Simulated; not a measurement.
**Zr: 5 runs along one coordinate**

System: Zr (1 atom in the cell).
Method: DFT r2SCAN, scalar-relativistic, plane waves, PAW, no spin polarisation.

The 5 runs differ only in the geometry, by a strain of the cell at fixed fractional positions. Against run 3, the strain is εzz = η. The structure derives from an entry of the Crystallography Open Database.

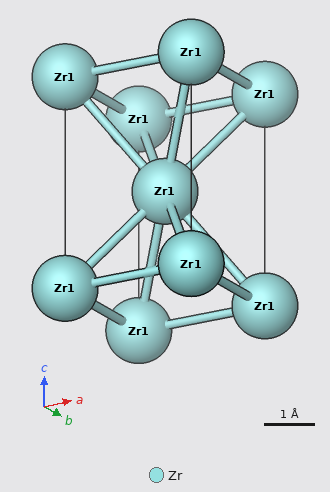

Figure 1. The structure of run 3 (ball-and-stick view of the cell 2 times as large as that of the calculation, set on its symmetry axes, seen at an oblique angle; atoms are numbered from 1 in the order of the input).

**Input of run 3**
```yaml
crystal:
  lattice:
    - [0.0, 2.0746, 2.255]
    - [2.0746, 0.0, 2.255]
    - [2.0746, 2.0746, 0.0]
  atoms:
    - { symbol: Zr, position: [0.0, 0.0, 0.0] }
basis:
  ecutwfc: 500
kpoints:
  mp_grid: { grid: [18, 18, 18] }
hamiltonian:
  xc: r2scan
scf:
  occupations: { method: gaussian, width: 0.15 }
output:
  forces: true
  stress: true
  eigenvalues: true
```

Run 4 differs from it as follows:
```diff
-    - [0.0, 2.0746, 2.255]
-    - [2.0746, 0.0, 2.255]
+    - [0.0, 2.0746, 2.3452]
+    - [2.0746, 0.0, 2.3452]
```

**Results, with one run withheld**

```csv
run,strain parameter η (%),"free energy per atom, from the lowest run given (meV)",pressure (GPa)
1,−8.0000,405.96,36.22
2,−4.0000,250.72,28.47
3,0.0000,134.50,21.65
4,4.0000,?,?
5,8.0000,0.00,10.57
```

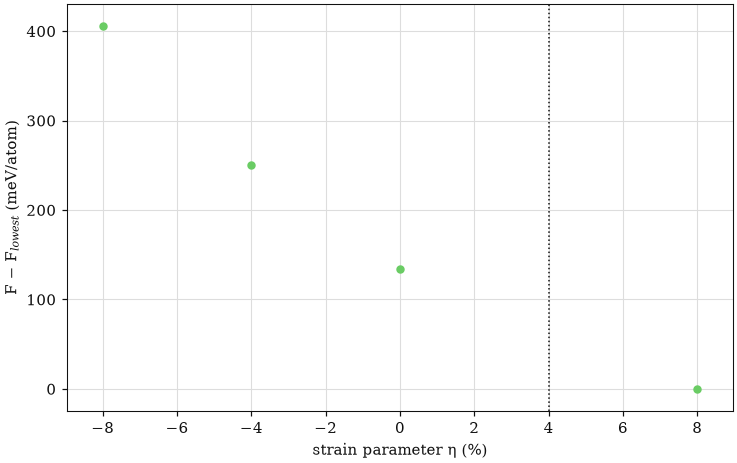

Figure 2. Free energy per atom of the runs given; the dotted line marks run 4.

Estimate the energy of run 4 from the others.

A quadratic polynomial in the coordinate, fitted to the 4 runs given, misses them by at most 1.39 meV per atom. With x = η + 1.0000, it reads F = 159.87 − 27.496 x + 1.0836 x² (meV per atom). At run 4 it gives 49.48 meV per atom, and the run itself gives 52.11. The fit has no minimum inside this range.

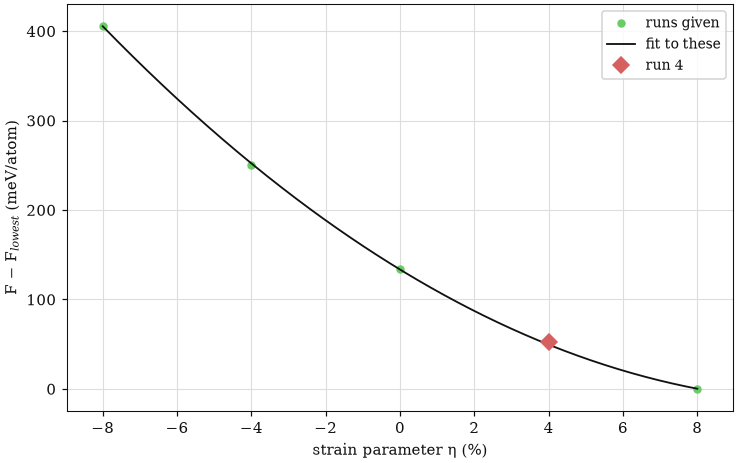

Figure 3. The fit and the withheld run.

**Output, shortened to warnings, some set-up lines, iterations and results (run 4)**
```
Basis set: ecut = 500 eV, 533 PW (Γ), exchange–correlation on 96×96×96 points (64 copies of the dense FFT grid, shifted against one another)
Symmetry: 16 space group operations
k-points: 480 of 5832
Initial density: superposition of atomic densities (neutral atoms: chi_scale 0, normalization atom), corrected by the library's trained network
[...]
SCF iter   1: F=—  HF=-4194.765358 eV  |F-HF|=—  |Δ(HF+E_count)|=         —  Δρ=7.36e-3  dr2=7.86e-3  dr2_τ=8.44e-3  ethr=1.77e-3  ⟨swp⟩=5.0  Hψ=27374  notcnv=0
SCF iter   2: F=—  HF=-4194.812137 eV  |F-HF|=—  |Δ(HF+E_count)|=   4.68e-2  Δρ=3.51e-3  dr2=1.15e-3  dr2_τ=2.82e-4  ethr=6.55e-5  ⟨swp⟩=2.0  Hψ=12956  notcnv=0
SCF iter   3: F=—  HF=-4194.813734 eV  |F-HF|=—  |Δ(HF+E_count)|=   1.60e-3  Δρ=8.64e-4  dr2=5.51e-5  dr2_τ=1.58e-5  ethr=9.57e-6  ⟨swp⟩=2.5  Hψ=7677  notcnv=0
SCF iter   4: F=—  HF=-4194.813841 eV  |F-HF|=—  |Δ(HF+E_count)|=   1.07e-4  Δρ=1.07e-4  dr2=1.29e-6  dr2_τ=1.03e-7  ethr=4.59e-7  ⟨swp⟩=2.9  Hψ=7684  notcnv=0
SCF iter   5: F=-4194.813843 eV  HF=-4194.813843 eV  |F-HF|=7.52e-8  |Δ(HF+E_count)|=   1.46e-6  Δρ=2.76e-5  dr2=8.45e-8  dr2_τ=5.31e-9  ethr=1.07e-8  ⟨swp⟩=2.8  Hψ=7583  …
SCF iter   6: F=-4194.813843 eV  HF=-4194.813843 eV  |F-HF|=5.96e-10  |Δ(HF+E_count)|=   9.00e-8  Δρ=2.24e-6  dr2=5.69e-10  dr2_τ=6.09e-11  ethr=7.04e-10  ⟨swp⟩=2.5  Hψ=17436 …
SCF 1 converged in 6 iterations: F = -4194.813843 eV  dr2 = 5.69e-10
SCF converged after 6 iterations
Free energy (F): -4194.813843 eV
Harris-Foulkes:  -4194.813843 eV  (|F-HF|=5.96e-10)
Internal energy: -4194.798344 eV  (E = F + TS)
E sigma→0 (E₀):  -4194.806093 eV
Entropy (-TS):   -0.015499 eV (-15.499 meV/atom)
Fermi energy:    16.332334 eV
--- Per-component energies (eV) ---
  E_band       = -75.125319
  E_kinetic    = 336.376482
  E_local      = -558.304163  (includes V_loc(G=0)·N_el)
  E_nonlocal   = 80.915475
  E_hartree    = 173.815566
  E_xc         = -156.652706
  E_vxc        = -212.738257  (∫ρ·V_xc dr)
  E_paw        = -2971.498384  (= ΣΔE_a)
  E_vpaw       = -81.660716  (= ΣTr[D̂ρ^β])
  E_aug_tail   = 0.000009  (compensation charges beyond the density's cutoff)
  E_vtau       = 12.654679  (kinetic-family band-sum trace: ∫τ·v_τ [+ j·A + Jᵃ·Aᵃ] dr)
  E_ewald      = -1099.285882
  E_core_change = -0.164742  (= ΣΔE_core)
  E_smearing   = -0.015499  (= −TS)
  E_closure    = -0.000000  (closes the sum)
  Σ components = -4194.813843   (vs F -4194.813843, Δ=0.00e0)
--- Forces (eV/Å), atoms counted from 1 ---
  atom   1  Zr     0.00000000     0.00000000     0.00000000
  max |Σ_I F_I| component: 1.54e-33 eV/Å
--- Stress (GPa, compression-positive) ---
       16.672868       0.000000       0.000000
        0.000000      16.672868       0.000000
        0.000000       0.000000      13.860424
  P = ⅓ Tr σ = 15.7354 GPa (157.354 kbar)
```

Timing: 5 timed runs behind this (r2SCAN single point) took 3 to 8 s of wall time each (median 7.6 s), on one thread (processor not recorded). The program was a development build.
